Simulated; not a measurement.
**Al3HRu3 (slab): density, localisation and related maps**

```cif
data_structure
_symmetry_space_group_name_H-M 'P 1'
_symmetry_Int_Tables_number 1
_cell_length_a 2.9764
_cell_length_b 2.9764
_cell_length_c 26.4410
_cell_angle_alpha 90.000
_cell_angle_beta 90.000
_cell_angle_gamma 90.000
_cell_volume 234.24
loop_
_atom_site_label
_atom_site_type_symbol
_atom_site_fract_x
_atom_site_fract_y
_atom_site_fract_z
_atom_site_occupancy
Ru1 Ru 0.50000 0.50000 0.32147 1
Al1 Al 0.00000 0.00000 0.37775 1
Ru2 Ru 0.50000 0.50000 0.43404 1
Al2 Al 0.00000 0.00000 0.48957 1
Ru3 Ru 0.50000 0.50000 0.54750 1
Al3 Al 0.00000 0.00000 0.59499 1
H1 H 0.00000 0.00000 0.70174 1
```

Not relaxed (largest force component 1.8 eV/Å); computed without spin polarisation.

Level of theory: DFT PBEsol, scalar-relativistic, plane waves, PAW.

Core electrons are frozen (PAW), and the valence fields are smoothed inside the atomic spheres.

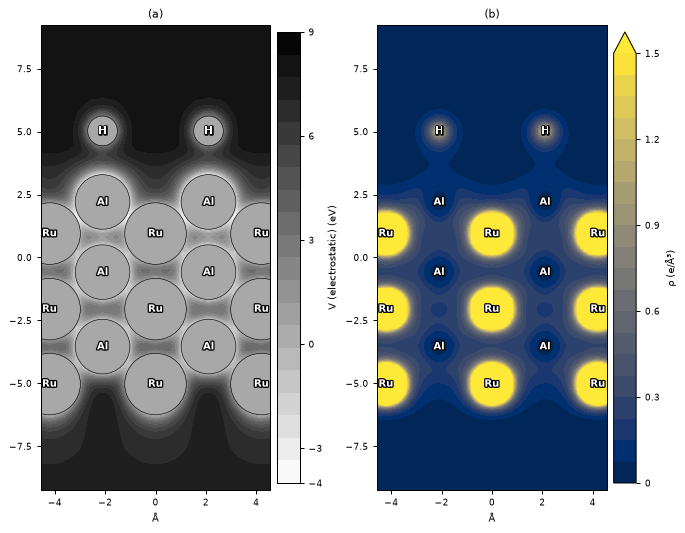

Figure 1. (a) electrostatic potential energy of an electron; (b) valence electron density on the (110) plane of the calculation cell, a cut from vacuum to vacuum. Grey discs cover the atomic cores in the potential map.

Interpret the plot.

- Atoms in the plane: Ru, Al and H.
- Al–Ru (2.45 Å): the density is about 0.46 e/Å³ at the midpoint.
- Al–H (2.82 Å): ρ at the midpoint is about 0.08 e/Å³.
- The density dies away to nearly zero in the vacuum.

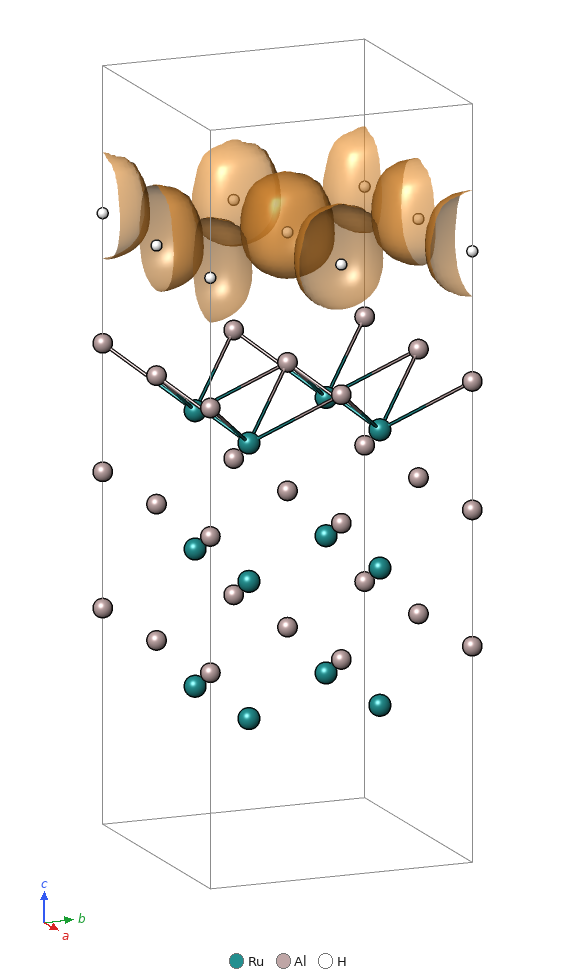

Figure 2. Isosurface of the electron localisation function at 0.9 (orange), seen slightly off an axis. Core shells and regions of very low density are left out. Sticks mark near contacts.

What do the ELF domains correspond to?

The surface consists of one region around a hydrogen nucleus, counted in one cell of 7 atoms. Counts are for one cell; the picture repeats the cell along the surface. Along the contacts the grid gives the following. Al–Ru (2.45 Å): the ELF is about 0.40 at the midpoint. Al–H (2.82 Å): the ELF climbs to about 1 towards the hydrogen.

Does the calculation make it a metal, or give it a gap?

It has no gap at the Fermi level at this level of theory.

Time and hardware: the PBEsol single point behind this (7 atoms in its input) needed 57 s (wall time) on one thread of Intel Xeon at 2.5 GHz (Skylake/Cascade Lake), with a peak memory of 0.46 GiB. Launch command: `dft run input.yaml --threads 1 --pin off --max-ram 2560MiB --backend cpu --events-out ev --progress --plain --runs-dir out`. The host was shared, and the program was a development build.
